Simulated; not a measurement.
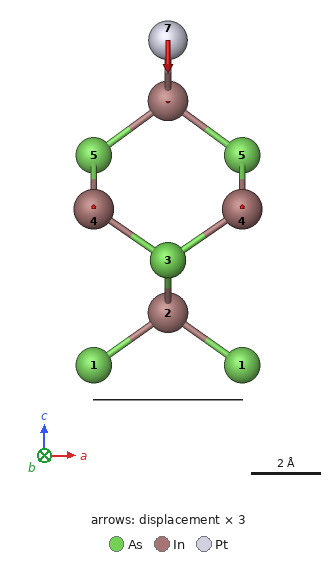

This is a constrained relaxation of a slab of composition In3As3Pt (cut from the F-43m phase). The starting structure is drawn; red arrows show the displacements, magnified 3 times.

Style: ball-and-stick. Shown: the 1 × 2 repeat of the cell, outlined in the plane, without the vacuum, along the b axis.

Case: Pt put at a bridge In-In site. The slab is the (1 0 0) face of InAs with Pt on it. 3 atoms are held fixed.

These are results of DFT PBEsol, scalar-relativistic, plane waves, PAW, not measurements. (plane-wave cutoff 420 eV; k-point mesh 7 × 7 × 1; occupations gaussian; smearing width 0.1 eV; no spin polarisation; dipole correction; atoms relaxed in a fixed cell; force threshold 0.03 eV/Å; at most 70 steps)

Question: Atoms of which element are displaced furthest, and by how much?

Answer: Platinum: up to 0.32 Å, against 0.05 Å for indium.

Question: Describe the change and its energy.

Answer: After 3 accepted moves (4 points after the start) the energy has fallen by 0.256 eV per cell of the calculation. The largest force component left free by the constraints goes from 1.5 to 0.0037 eV/Å. 1 step only repeated the SCF at the same geometry. The largest move is that of the Pt atom, 0.32 Å along the normal (−c). By element the largest moves are Pt 0.32 Å, In 0.05 Å, As 0.02 Å. The lattice vectors keep their values. Near-neighbour distances that change, for instance: In–Pt 2.780 → 2.603 Å, As–In 2.660 → 2.617 Å, As–In 2.612 → 2.641 Å. Bond angles that change, for instance: Pt–In–Pt 101.5° → 111.6°, In–Pt–In 101.5° → 111.6°, As–In–As 108.0° → 110.6°.

Limits of the set-up: the periodic images lie only 4.3 Å apart, so the values are limited by the cell's size.

Time and hardware: the PBEsol relaxation behind this (7 atoms in its input) took 62 s of wall time on 2 threads of Intel Xeon 6975P-C (Granite Rapids), with a peak memory of 0.97 GiB. Command: `dft run input.yaml --threads 2 --pin off --max-ram 5120MiB --backend cpu --events-out ev --progress --plain --runs-dir out`. The host was shared, and the program was a development build.
